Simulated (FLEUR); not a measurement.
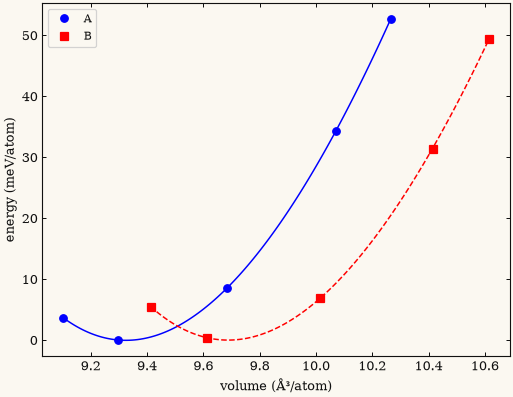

The figure compares two calculations of the energy against volume, each curve from its own zero. The first is for CoO, space group Fm-3m (No. 225).

The cell holds 2 atoms.

Computed with FLEUR MaX-R8.1 (later development tree): all-electron LAPW DFT, collinear spins; energies at scaled volumes of the given cell, shape and fractions fixed, counted from the fit's minimum, third-order Birch-Murnaghan fit. Level: r2SCAN, collinear spin.

k mesh 11×11×11; occupations Fermi–Dirac; smearing width 0.05 eV; potentials all electron; program settings basis FLAPW, kmax 4.78 1/bohr.

In the second, Co is replaced by Fe on all its sites, which gives FeO in the same structure.

Question: Which of A and B is the second calculation, and what did the change do?

Answer: B. The equilibrium volume rises from 9.32 to 9.69 Å³/atom (+4.0 %) and the bulk modulus hardly changes (213 and 213 GPa).

V0 and the bulk modulus come from third-order Birch–Murnaghan fits.
